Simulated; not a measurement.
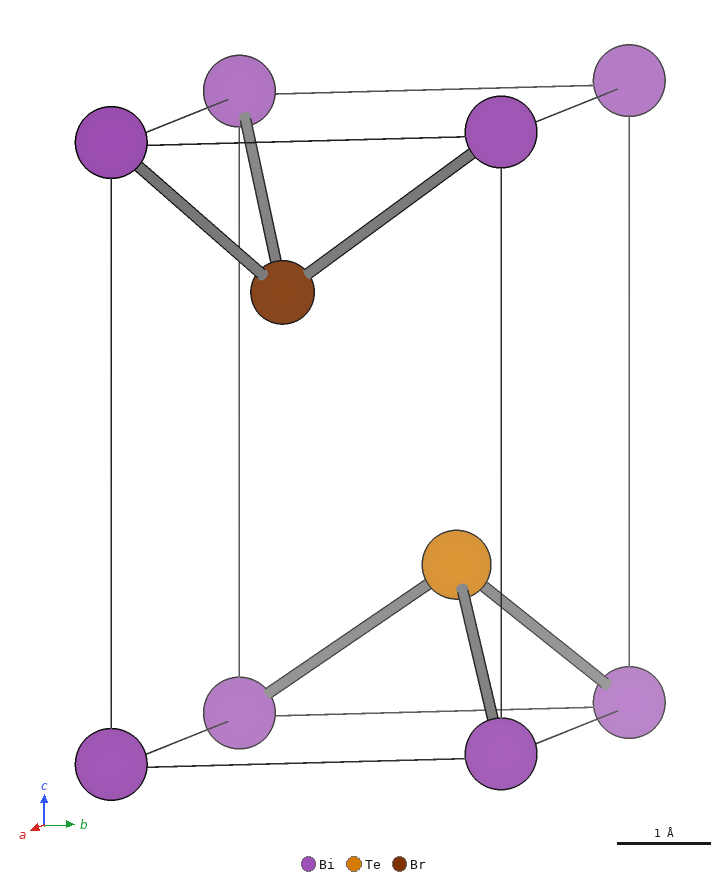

Figure: ball-and-stick view slightly off an axis. The wireframe shows the unit cell.

Formula?

BiTeBr. The cell holds 1 Bi, 1 Te, 1 Br, counting shared atoms by their share.

Which atoms are bonded to Br?

Three Bi in a trigonal pyramidal arrangement at about 3.1 Å.

Which atoms are bonded to Te?

Each Te has three Bi in a trigonal pyramidal arrangement at about 3.0 Å.

The starting point was a structure listed in the Materials Project. The cell was then strained or its atoms displaced on purpose. The program was used for an electronic-structure calculation on it.

The PBEsol single point behind this (3 atoms in its input) took 2.1 min of wall time on one thread (processor not recorded). The program was a development build.
